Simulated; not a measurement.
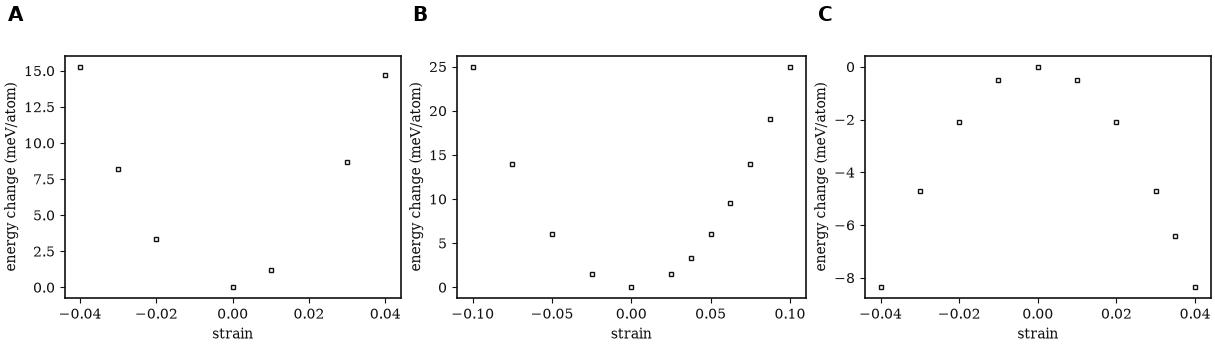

Each panel shows the energy change against strain for one of these solids: Cu, P6_3/mmc (No. 194), 11.4 Å³/atom, strain pattern [0, 1, 0, 0, 0, 0]; Ge, Cmmm (No. 65), 19.6 Å³/atom, strain pattern [0, 0, 0, 1, 0, 0]; Mo, P6/mmm (No. 191), 16.6 Å³/atom, strain pattern [0, 0, 0, 0, 1, 0].

Calculation: homogeneous strain of a crystal along one Voigt pattern with engineering shear, fractional coordinates fixed, by plane-wave density functional theory with PAW datasets, free energies less that of the undisturbed cell, pressure positive in compression; scalar-relativistic. Level: r2SCAN, no spin polarisation.

Question: Match the panels to the solids.

Answer: A is Cu (energy change from 0.00 meV/atom to 15.28 meV/atom); B is Ge (energy change from 0.00 meV/atom to 24.99 meV/atom); C is Mo (energy change from −8.36 meV/atom to 0.00 meV/atom).

For Cu, limits of the calculation: reference crystal is not relaxed.

For Ge, limits of the calculation: reference crystal is not relaxed.

Cost: 20 of the runs behind this (r2SCAN single point) took 11 s to 1.7 min of wall time each (median 49 s), on one thread of Intel Xeon 6975P-C (Granite Rapids) or Intel Xeon Platinum 8259CL (Skylake/Cascade Lake). The hosts were shared with other jobs. The program was a development build.
